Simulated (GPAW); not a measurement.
System: ZrTiN2, space group P4/mmm, 4 atoms in the cell.

```cif
data_structure
_symmetry_space_group_name_H-M 'P 1'
_symmetry_Int_Tables_number 1
_cell_length_a 3.1587
_cell_length_b 3.1587
_cell_length_c 4.4597
_cell_angle_alpha 90.000
_cell_angle_beta 90.000
_cell_angle_gamma 90.000
_cell_volume 44.50
loop_
_atom_site_label
_atom_site_type_symbol
_atom_site_fract_x
_atom_site_fract_y
_atom_site_fract_z
_atom_site_occupancy
Zr1 Zr 0.00000 0.00000 0.00000 1
Ti1 Ti 0.50000 0.50000 0.50000 1
N1 N 0.50000 0.50000 0.00000 1
N2 N 0.00000 0.00000 0.50000 1
```

Computed with GPAW: PBEsol, PAW data sets generated in the run's folder for this functional, no spin polarisation, no spin-orbit coupling, 7×7×5 k mesh, 800 eV cutoff, Fermi-Dirac smearing of 0.05 eV.

Predict the main features of the band structure. The path is Γ–X–M–Γ–Z–R–A–Z|X–R|M–A.

A metal: 4 bands cross the Fermi level along this path. Bands cross the Fermi level on Γ–X, X–M, M–Γ, Γ–Z, Z–R, A–Z and M–A, and not on R–A and X–R. At A the nearest levels lie 4.33 eV below and 0.47 eV above the Fermi level.

The k mesh is thin for a metal, so its Fermi level is uncertain. The cell is at −11 GPa in this functional. The cell comes from a database of computed structures, and whether it is the stable form of this composition wasn't checked. Bands are joined in order of energy, so crossings between the computed points show as kinks or gaps.

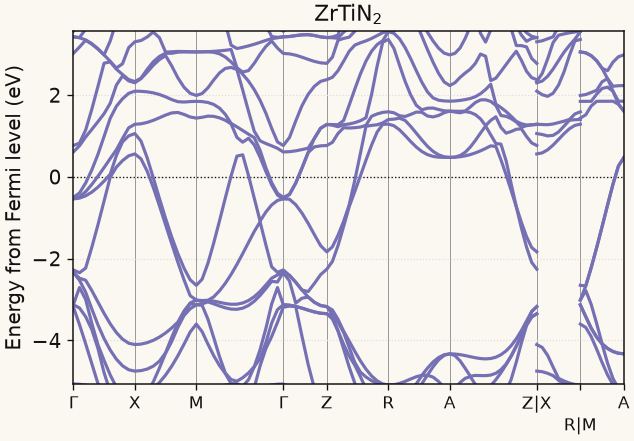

Band structure. Energies are counted from the Fermi level.

The PBEsol band structure behind this (4 atoms in its input) took 2.6 min on one thread of Arm Neoverse V1. The host was shared with other jobs, which can slow a run.
